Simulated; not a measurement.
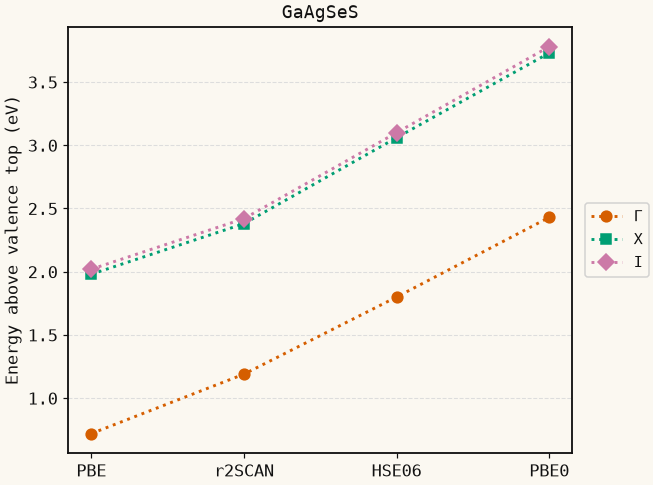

Lowest conduction level at each named k point, counted from the valence-band top at Γ, by several methods on one cell of GaAgSeS, space group Cc (No. 9), 8 atoms in the primitive cell, relaxed with r2SCAN; a = 5.88 Å, b = 5.88 Å, c = 6.71 Å, α = 115.32°, β = 115.32°, γ = 90.11°. All runs are without spin-orbit coupling and carry no moments. In reduced coordinates of the cell that was run, X is (−0.5, 0.5, 0) and I is (−0.5, 0.5, 0.5).

### Does HSE06 shift these levels rigidly from PBE?

The shifts are +1.08 eV at Γ, +1.08 eV at X and +1.08 eV at I, and at points that aren't plotted +1.05 eV (Z), +1.13 eV (M) and +1.13 eV (N): over the named points that both runs hold, a spread of 0.08 eV on a mean of 1.09 eV, so one shift describes them well.

### How do the methods rank at Γ?

From low to high: PBE 0.72, r2SCAN 1.19, HSE06 1.80, PBE0 2.43 eV.

### Do the methods agree on which of these conduction levels is lowest?

Yes: all put it at Γ.

```
method  program  Γ (eV)  X (eV)  I (eV)
   PBE  unnamed    0.72    1.98    2.02
r2SCAN  unnamed    1.19    2.38    2.42
 HSE06  unnamed    1.80    3.06    3.10
  PBE0  unnamed    2.43    3.73    3.78
```

Settings. PBE: built-in PAW set, 6×6×6 k mesh, 420 eV cutoff, Fermi-Dirac smearing of 0.02 eV. r2SCAN: built-in PAW set, 6×6×6 k mesh, 500 eV cutoff, fixed occupations. HSE06: built-in PAW set, 4×4×4 k mesh, 420 eV cutoff, fixed occupations. PBE0: built-in PAW set, 4×4×4 k mesh, 420 eV cutoff, fixed occupations.

Spin-orbit coupling is left out, which matters for Se. The cell comes from a database of computed structures, and whether it is the stable form of this composition wasn't checked. r2SCAN, HSE06 and PBE0: the PAW data sets were made with another functional. LDA, GGA and most meta-GGA functionals understate gaps. HSE06 and PBE0: the k mesh is thin for exact exchange. In reduced coordinates of the cell that was run, Z is (0, 0, 0.5), M is (−0.5, 0, 0) and N is (−0.5, 0, −0.5).

Wall time of the runs with 8 atoms in the input: PBE band structure, 34 s; r2SCAN single point, 48 s; PBE0 single point, 5.2 min; HSE06 single point, 5.5 min. They ran on 4 threads of Arm Neoverse V1. Launch command: `dft run input.yaml --threads 4 --pin off --max-ram 5529MiB --backend cpu --events-out ev --progress --plain --runs-dir out`. The times give a sense of scale, and aren't a controlled comparison. The hosts were shared, and the program was a development build.
